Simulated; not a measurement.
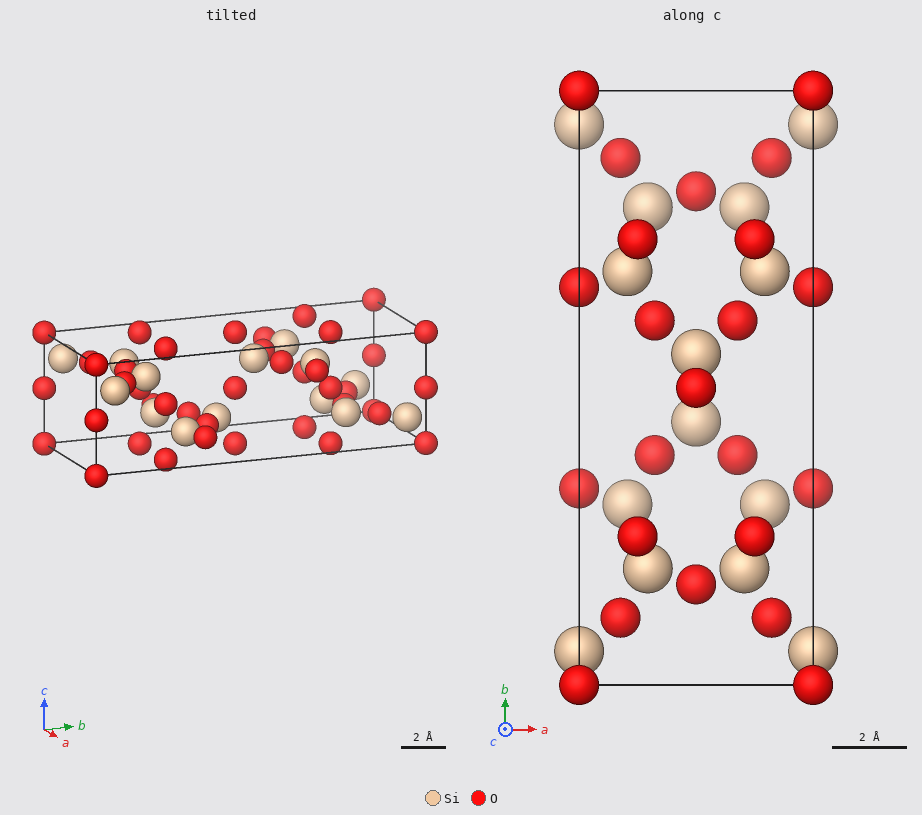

Spheres-only drawing of the structure, looking slightly off an axis and along the c axis. The conventional unit cell is outlined; an atom on or near a face, edge or corner is repeated at each equivalent position.

SiO₂, space group Cmcm (No. 63), a = 6.40 Å, b = 16.26 Å, c = 5.25 Å, α = 90.00°, β = 90.00°, γ = 90.00°.

Method: DFT PBEsol, scalar-relativistic, plane waves, PAW; a plane-wave cutoff of 420 eV, k-points about 0.30 Å⁻¹ apart, Gaussian smearing of 0.05 eV, no spin polarisation.

Q: What is the electronic character?

A: An insulator at this level, with a gap of 5.28 eV on the k-mesh (the true edges may lie between mesh points, so the gap can be somewhat smaller).

Q: What pressure does the calculation give for this cell?

A: The computed pressure is 35.8 GPa (compressed: it would expand). The stress isn't hydrostatic: its largest component is 79.0 GPa in size.

The model was built from a structure listed in the Materials Project. The cell was then strained or its atoms displaced on purpose. It went into a calculation with the program.

At this level of theory the run's own cell isn't at rest (compressed, at 36 GPa and forces up to 12.8 eV/Å), so its distances can differ from those at equilibrium, the more so the softer the solid.

The PBEsol single point behind this (18 atoms in its input) needed 7.2 s of wall time on 4 threads of Arm Neoverse V2, with a peak memory of 0.87 GiB. The command was `dft run input.yaml --threads 4 --pin off --max-ram 9216MiB --backend cpu --events-out ev --progress --plain --runs-dir out`. The host was shared, so the time is rough. The program was a development build.
